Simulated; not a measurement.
**Geometry relaxation of Ti₆O (part 2 of 2)**

Ti₆O (slab, 7 atoms in the cell); DFT PBEsol, scalar-relativistic, plane waves, PAW, PAW set soft_1, no spin polarisation; cutoff 420 eV, 9×6×1 k-mesh, Gaussian smearing of 0.1 eV. The structure derives from an entry of the Crystallography Open Database. The input holds or restrains some coordinates.

Geometry of the input (Å; fractional positions):
```
2.9000  0.0000  0.0000
0.0000  4.5906  0.0000
0.0000  0.0000  21.2063
Ti 0.0000  0.7500  0.1886
Ti 0.5000  0.2500  0.2281
Ti 0.5000  0.7500  0.3071
Ti 0.0000  0.2500  0.3454
Ti 0.0000  0.7500  0.4206
Ti 0.5000  0.2500  0.4577
O  0.6667  0.5500  0.5162
```

### Output, continued
```
SCF iter   1: F=—  HF=-15402.493270 eV  |F-HF|=—  |Δ(HF+E_count)|=         —  Δρ=3.87e-4  dr2=7.34e-4  ethr=7.88e-6  p=-0.059 e·Å  D=-3.78e-2 V/Å  ΔV_dip=0.80 eV  dr2_dipole=3.49e-5  V_vac-E_F(+/−)=4.62/3.82 eV  ⟨swp⟩=2.0  Hψ=2175  notcnv=0
efield: sawtooth ramp at fractional position 0.8324 (handed on by an earlier solve), width 0.0400; the density the first Hamiltonian is built on has a dipole p = -0.059 e·Å; the dipole correction subtracts the counter field D = -3.78e-2 V/Å, which shifts the + side's vacuum level by +0.80 eV against the − side's; the planar-averaged density in the ramp window peaks in size at 3.8e-6 e/Å³
preconditioner: auto → LDOS  [metal: Δε(μ)=0.017 eV  Ē_g=2.994 eV  σ=0.100 eV  W_gap=0.09  n_scr=42 (ndim 8)  ℏωp=11.7 eV  f_vac=0.557  D(μ)=9.65/eV (n_scr^D=64)  β→1.0]
SCF iter   2: F=—  HF=-15402.493369 eV  |F-HF|=—  |Δ(HF+E_count)|=   9.87e-5  Δρ=3.47e-4  dr2=6.69e-4  ethr=9.41e-7  p=-0.063 e·Å  D=-4.02e-2 V/Å  ΔV_dip=0.85 eV  dr2_dipole=8.17e-5  V_vac-E_F(+/−)=4.67/3.81 eV  ⟨swp⟩=3.0  Hψ=2693  notcnv=0
SCF iter   3: F=—  HF=-15402.493259 eV  |F-HF|=—  |Δ(HF+E_count)|=   1.10e-4  Δρ=8.31e-5  dr2=2.64e-5  ethr=8.57e-7  p=-0.061 e·Å  D=-3.93e-2 V/Å  ΔV_dip=0.83 eV  dr2_dipole=1.40e-6  V_vac-E_F(+/−)=4.65/3.81 eV  ⟨swp⟩=2.0  Hψ=1698  notcnv=0
SCF iter   4: F=—  HF=-15402.493257 eV  |F-HF|=—  |Δ(HF+E_count)|=   2.36e-6  Δρ=1.98e-5  dr2=2.32e-6  ethr=3.38e-8  p=-0.061 e·Å  D=-3.93e-2 V/Å  ΔV_dip=0.83 eV  dr2_dipole=7.01e-7  V_vac-E_F(+/−)=4.65/3.81 eV  ⟨swp⟩=3.0  Hψ=1931  notcnv=0
SCF iter   5: F=-15402.493257 eV  HF=-15402.493257 eV  |F-HF|=2.35e-7  |Δ(HF+E_count)|=   2.18e-7  Δρ=6.34e-6  dr2=2.66e-7  ethr=1.08e-9  p=-0.061 e·Å  D=-3.93e-2 V/Å  ΔV_dip=0.83 eV  dr2_dipole=6.22e-8  V_vac-E_F(+/−)=4.65/3.82 eV  ⟨swp⟩=11.2  Hψ=5394  notcnv=0
SCF 5 converged in 5 iterations: F = -15402.493257 eV  dr2 = 2.66e-7
relax step   5: F+E_penalty+E_count = -15402.49325658 eV  Δ(F+E_penalty+E_count) = -4.893e-4 eV  max|allowed force component| = 7.061e-4 eV/Å  Δτ_max = 0.0082 Å  (5 SCF iters, dr2 threshold 8.40e-7 eV, accepted)
iter 1 solved again at ethr=3.50e-10 eV; its pass at ethr=3.10e-3 eV (dr2=2.73e-7 eV) is discarded
SCF iter   1: F=—  HF=-15402.493176 eV  |F-HF|=—  |Δ(HF+E_count)|=         —  Δρ=6.26e-6  dr2=2.73e-7  ethr=3.50e-10  p=-0.061 e·Å  D=-3.93e-2 V/Å  ΔV_dip=0.83 eV  dr2_dipole=6.84e-8  V_vac-E_F(+/−)=4.65/3.82 eV  ⟨swp⟩=1.4  Hψ=3315  notcnv=0
efield: sawtooth ramp at fractional position 0.8324 (handed on by an earlier solve), width 0.0400; the density the first Hamiltonian is built on has a dipole p = -0.061 e·Å; the dipole correction subtracts the counter field D = -3.93e-2 V/Å, which shifts the + side's vacuum level by +0.83 eV against the − side's; the planar-averaged density in the ramp window peaks in size at 3.8e-6 e/Å³
preconditioner: auto → LDOS  [metal: Δε(μ)=0.017 eV  Ē_g=2.992 eV  σ=0.100 eV  W_gap=0.09  n_scr=42 (ndim 8)  ℏωp=11.7 eV  f_vac=0.557  D(μ)=9.65/eV (n_scr^D=64)  β→1.0]
SCF iter   2: F=—  HF=-15402.493257 eV  |F-HF|=—  |Δ(HF+E_count)|=   8.06e-5  Δρ=6.04e-6  dr2=1.30e-7  ethr=3.50e-10  p=-0.061 e·Å  D=-3.93e-2 V/Å  ΔV_dip=0.83 eV  dr2_dipole=3.25e-10  V_vac-E_F(+/−)=4.65/3.82 eV  ⟨swp⟩=2.0  Hψ=2221  notcnv=0
SCF iter   3: F=-15402.493257 eV  HF=-15402.493257 eV  |F-HF|=7.40e-9  |Δ(HF+E_count)|=   2.40e-9  Δρ=1.42e-6  dr2=1.22e-8  ethr=1.28e-10  p=-0.061 e·Å  D=-3.93e-2 V/Å  ΔV_dip=0.83 eV  dr2_dipole=2.23e-9  V_vac-E_F(+/−)=4.65/3.82 eV  ⟨swp⟩=5.1  Hψ=4359  notcnv=0
SCF 6 converged in 3 iterations: F = -15402.493257 eV  dr2 = 1.22e-8
relax step   6: F+E_penalty+E_count = -15402.49325684 eV  Δ(F+E_penalty+E_count) = -2.622e-7 eV  max|allowed force component| = 7.390e-4 eV/Å  Δτ_max = 0.0000 Å  (3 SCF iters, accepted)
```

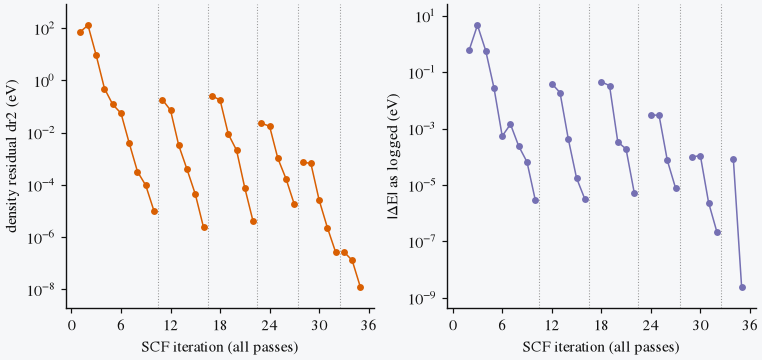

Fig. 1: Convergence of the self-consistent field: density residual dr2 and size of the energy change against the SCF iteration. The dotted lines part the SCF passes of the relaxation: geometry steps, rejected trials and re-solves on a re-selected basis. The 6 passes take 3 to 10 iterations each, 35 in all.

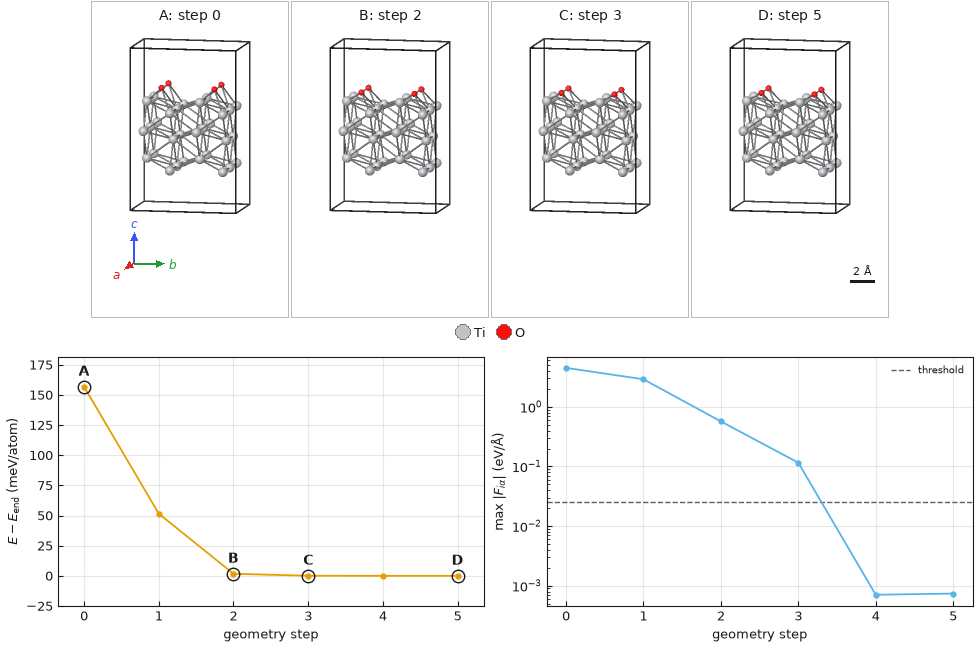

Fig. 2: Frames of the restrained relaxation (ball-and-stick view of the 2 × 2 repeat of the cell, with the vacuum cut short, seen slightly off an axis) above the curves, on which the letters mark them (the first geometry is step 0 here and step 1 in the log).

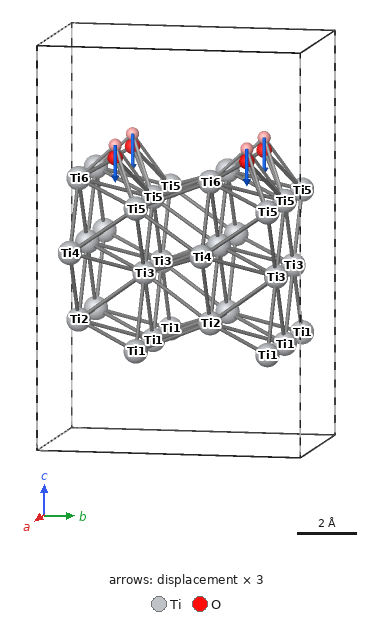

Fig. 3: Start (faint) and end (solid) with the displacements as blue arrows, magnified 3 times (ball-and-stick view of the 2 × 2 repeat of the cell, with the vacuum cut short, seen slightly off an axis). The energy falls by 157 meV per atom in 5 geometry steps. The largest force component left free by the constraints goes from 4.5 to 0.00074 eV/Å. The atom that moves furthest is O7 (0.43 Å). Ti stays in place. The cell doesn't change. Among the contacts that change: Ti5–O7 2.427 → 2.080 Å, Ti6–O7 1.915 → 1.668 Å. Among the angles that change: Ti5–O7–Ti6 80.3° → 97.3°, Ti5–O7–Ti6 67.2° → 77.6°, Ti5–O7–Ti5 64.4° → 74.1°. (Atoms are counted from 1 in the order of the input.)

```
SCF converged after 3 iterations
Free energy (F): -15402.493257 eV
Harris-Foulkes:  -15402.493257 eV  (|F-HF|=7.40e-9)
Internal energy: -15402.445022 eV  (E = F + TS)
E sigma→0 (E₀):  -15402.469139 eV
Entropy (-TS):   -0.048235 eV (-6.891 meV/atom)
Fermi energy:    2.558612 eV
Dipole field:    D = -0.039259 V/Å  (p = -0.061249 e·Å, saw-weighted, corrected)
Work function:   Φ+ = 4.6481 eV   Φ− = 3.8156 eV
Levels:          The Fermi level and band energies are counted from a zero that moves with the ramp; work functions are not
--- Per-component energies (eV) ---
  E_band       = -1765.110882
  E_kinetic    = 1859.219570
  E_local      = -65050.920121  (includes V_loc(G=0)·N_el)
  E_nonlocal   = 426.869082
  E_hartree    = 31523.707259
  E_xc         = -760.640992
  E_vxc        = -958.499573  (∫ρ·V_xc dr)
  E_paw        = -6262.413891  (= ΣΔE_a)
  E_vpaw       = -1088.246838  (= ΣTr[D̂ρ^β])
  E_aug_tail   = 0.000291  (compensation charges beyond the density's cutoff)
  E_efield     = 0.001202  (sawtooth field / dipole correction)
  E_vefield    = -0.949263  (∫n·V_field dr)
  E_ewald      = 22860.860984
  E_core_change = 0.871595  (= ΣΔE_core)
  E_smearing   = -0.048235  (= −TS)
  E_closure    = 0.000000  (closes the sum)
  Σ components = -15402.493257   (vs F -15402.493257, Δ=0.00e0)
--- Forces (eV/Å), atoms counted from 1 ---
  atom   1  Ti    -0.00371066     0.05828939     0.32435803
  atom   2  Ti     0.00444130    -0.08232574     0.09043088
  atom   3  Ti     0.06580656     0.18655270    -0.32913327
  atom   4  Ti    -0.08355709    -0.01240580    -0.41339395
  atom   5  Ti     0.09289981    -0.36447915     0.85035087
  atom   6  Ti    -0.62170962    -2.70903962    -0.52340528
  atom   7  O      0.54584758     2.92346667     0.00073898
  max |Σ_I F_I| component: 5.84e-5 eV/Å
--- Band table (eV; the first three rows and the last of 28) ---
  k-point 0: bands = ["-54.1819", "-54.1231", "-53.9843", "-53.8942", "-53.8308", "-53.7652", "-31.1076", "-30.7567", "-30.7164", "-30.6353", "-30.5263", "-30.5061", "-30.3562", "-30.2988", "-30.2715", "-30.1903", "-30.1160", "-30.1142", "-30.0776", "-30.0595", "-30.0271", "-30.0045", "-29.9120", "-29.8952", "-15.9877", "-3.3137", "-2.7426", "-2.1875", "-1.6879", "-1.3403", "-0.1109", "0.3356", "0.5641", "0.9277", "1.4626", "1.9854", "2.0079", "2.6421", "2.8779", "3.0897", "3.1168", "3.3670", "3.4337", "3.4867", "3.5953", "3.6858", "3.7691"]
  k-point 1: bands = ["-54.1795", "-54.1150", "-53.9906", "-53.8904", "-53.8321", "-53.7723", "-31.0891", "-30.7741", "-30.6745", "-30.6313", "-30.5774", "-30.4509", "-30.3478", "-30.3062", "-30.2638", "-30.1805", "-30.1406", "-30.1151", "-30.0815", "-30.0759", "-30.0240", "-29.9875", "-29.9517", "-29.9055", "-15.9763", "-3.2348", "-2.6252", "-2.1922", "-1.6516", "-1.1971", "-0.0702", "0.2795", "0.5896", "0.9557", "1.4960", "1.7517", "1.9570", "2.6144", "2.7915", "2.9724", "3.1561", "3.2690", "3.3987", "3.4614", "3.4842", "3.6541", "3.6845"]
  k-point 2: bands = ["-54.1745", "-54.0948", "-54.0078", "-53.8811", "-53.8332", "-53.7895", "-31.0508", "-30.7902", "-30.6536", "-30.5930", "-30.5779", "-30.4350", "-30.3256", "-30.2804", "-30.2462", "-30.2000", "-30.1774", "-30.1458", "-30.0874", "-30.0763", "-30.0264", "-30.0058", "-29.9843", "-29.9326", "-15.9536", "-3.1436", "-2.3033", "-2.0501", "-1.5711", "-0.8121", "-0.2905", "0.1378", "0.4490", "0.9394", "1.5953", "1.6552", "1.9706", "2.3750", "2.7168", "2.8443", "2.9460", "3.1055", "3.2681", "3.3788", "3.4393", "3.5667", "3.6498"]
  k-point 27: bands = ["-54.1296", "-54.0356", "-53.9748", "-53.8384", "-53.7839", "-53.7656", "-31.0240", "-30.7360", "-30.7089", "-30.6420", "-30.5929", "-30.5529", "-30.5110", "-30.4784", "-30.3871", "-30.3740", "-30.3399", "-30.2615", "-30.2516", "-30.1963", "-30.0817", "-30.0730", "-30.0297", "-30.0202", "-15.6945", "-3.3115", "-2.6291", "-1.9693", "-0.1594", "0.2685", "0.5081", "0.6093", "0.9000", "1.0523", "1.3801", "1.4570", "1.7190", "1.7946", "2.1271", "2.6029", "2.9050", "3.0383", "3.2025", "3.3037", "3.4041", "3.6383", "4.2496"]
--- Relaxed structure (6 steps of the walk, 6 accepted, 0 SCFs on fresh bases) ---
  F+E_penalty+E_count = -15402.49325684 eV   max|allowed force component| = 7.390e-4 eV/Å
  atoms:
    - { symbol: Ti, position: [0.0, 0.75, 0.1886236106] }
    - { symbol: Ti, position: [0.5, 0.25, 0.22810009770000003] }
    - { symbol: Ti, position: [0.5, 0.75, 0.3070530716] }
    - { symbol: Ti, position: [0.0, 0.25, 0.3454090437] }
    - { symbol: Ti, position: [0.0, 0.75, 0.4205530428] }
    - { symbol: Ti, position: [0.5, 0.25, 0.4577071195] }
    - { symbol: O, position: [0.6666666667, 0.55, 0.49581636774219423] }
```

### Trajectory as extended XYZ (Å, eV, eV/Å), 6 frames, from step=1 to step=6
```
7
Lattice="2.9000 0.0000 0.0000 0.0000 4.5906 0.0000 0.0000 0.0000 21.2063" Properties=species:S:1:pos:R:3:forces:R:3 step=1 energy=-15401.39573
Ti    0.0000    3.4429    4.0000   -0.0051   0.0429   0.3435
Ti    1.4500    1.1476    4.8371   -0.0036  -0.0731   0.0623
Ti    1.4500    3.4429    6.5114    0.0382   0.1292  -0.2987
Ti    0.0000    1.1476    7.3248   -0.0677  -0.0639  -0.3565
Ti    0.0000    3.4429    8.9184   -0.2241  -0.6003   1.6013
Ti    1.4500    1.1476    9.7063    0.6128   1.9123   3.1637
O     1.9333    2.5248   10.9463   -0.3507  -1.3476  -4.5161
7
Lattice="2.9000 0.0000 0.0000 0.0000 4.5906 0.0000 0.0000 0.0000 21.2063" Properties=species:S:1:pos:R:3:forces:R:3 step=2 energy=-15402.13236
Ti    0.0000    3.4429    4.0000   -0.0035   0.0507   0.3373
Ti    1.4500    1.1476    4.8371   -0.0019  -0.0804   0.0761
Ti    1.4500    3.4429    6.5114    0.0512   0.1580  -0.2988
Ti    0.0000    1.1476    7.3248   -0.0752  -0.0430  -0.3824
Ti    0.0000    3.4429    8.9184   -0.1786  -0.5870   1.4318
Ti    1.4500    1.1476    9.7063    0.2841   0.5524   1.7412
O     1.9333    2.5248   10.7513   -0.0762  -0.0505  -2.9050
7
Lattice="2.9000 0.0000 0.0000 0.0000 4.5906 0.0000 0.0000 0.0000 21.2063" Properties=species:S:1:pos:R:3:forces:R:3 step=3 energy=-15402.48127
Ti    0.0000    3.4429    4.0000   -0.0034   0.0574   0.3270
Ti    1.4500    1.1476    4.8371    0.0031  -0.0828   0.0893
Ti    1.4500    3.4429    6.5114    0.0635   0.1823  -0.3206
Ti    0.0000    1.1476    7.3248   -0.0822  -0.0168  -0.4073
Ti    0.0000    3.4429    8.9184    0.0176  -0.4302   0.9913
Ti    1.4500    1.1476    9.7063   -0.4170  -1.9945  -0.1092
O     1.9333    2.5248   10.5563    0.4186   2.2850  -0.5704
7
Lattice="2.9000 0.0000 0.0000 0.0000 4.5906 0.0000 0.0000 0.0000 21.2063" Properties=species:S:1:pos:R:3:forces:R:3 step=4 energy=-15402.49277
Ti    0.0000    3.4429    4.0000   -0.0038   0.0584   0.3239
Ti    1.4500    1.1476    4.8371    0.0047  -0.0821   0.0911
Ti    1.4500    3.4429    6.5114    0.0662   0.1875  -0.3308
Ti    0.0000    1.1476    7.3248   -0.0839  -0.0123  -0.4149
Ti    0.0000    3.4429    8.9184    0.1093  -0.3482   0.8212
Ti    1.4500    1.1476    9.7063   -0.6639  -2.8572  -0.6028
O     1.9333    2.5248   10.5062    0.5715   3.0530   0.1159
7
Lattice="2.9000 0.0000 0.0000 0.0000 4.5906 0.0000 0.0000 0.0000 21.2063" Properties=species:S:1:pos:R:3:forces:R:3 step=5 energy=-15402.49326
Ti    0.0000    3.4429    4.0000   -0.0037   0.0583   0.3244
Ti    1.4500    1.1476    4.8371    0.0044  -0.0823   0.0904
Ti    1.4500    3.4429    6.5114    0.0658   0.1865  -0.3292
Ti    0.0000    1.1476    7.3248   -0.0836  -0.0124  -0.4134
Ti    0.0000    3.4429    8.9184    0.0929  -0.3647   0.8503
Ti    1.4500    1.1476    9.7063   -0.6217  -2.7088  -0.5235
O     1.9333    2.5248   10.5144    0.5459   2.9236   0.0007
7
Lattice="2.9000 0.0000 0.0000 0.0000 4.5906 0.0000 0.0000 0.0000 21.2063" Properties=species:S:1:pos:R:3:forces:R:3 step=6 energy=-15402.49326
Ti    0.0000    3.4429    4.0000   -0.0037   0.0583   0.3244
Ti    1.4500    1.1476    4.8371    0.0044  -0.0823   0.0904
Ti    1.4500    3.4429    6.5114    0.0658   0.1866  -0.3291
Ti    0.0000    1.1476    7.3248   -0.0836  -0.0124  -0.4134
Ti    0.0000    3.4429    8.9184    0.0929  -0.3645   0.8504
Ti    1.4500    1.1476    9.7063   -0.6217  -2.7090  -0.5234
O     1.9333    2.5248   10.5144    0.5458   2.9235   0.0007
```

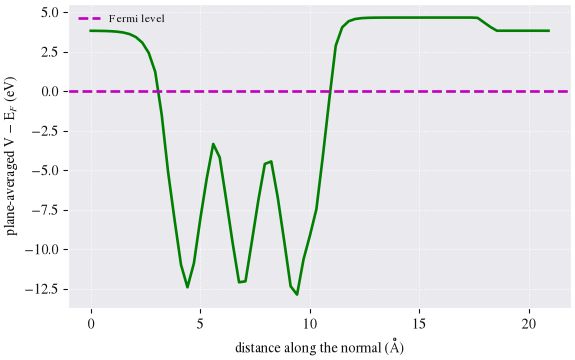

Fig. 4: Plane average of the electrostatic potential energy of an electron across the cell, from the Fermi level. The vacuum level lies 4.65 eV above the Fermi level on the upper side and 3.82 eV on the lower.

Time and hardware: the PBEsol relaxation behind this (7 atoms in its input) took 2 min (wall time) on 2 threads of Arm Neoverse V1, with a peak memory of 0.63 GiB. The command was `dft run input.yaml --threads 2 --pin off --max-ram 6144MiB --backend cpu --events-out ev --progress --plain --runs-dir out`. The host was shared, and the program was a development build.
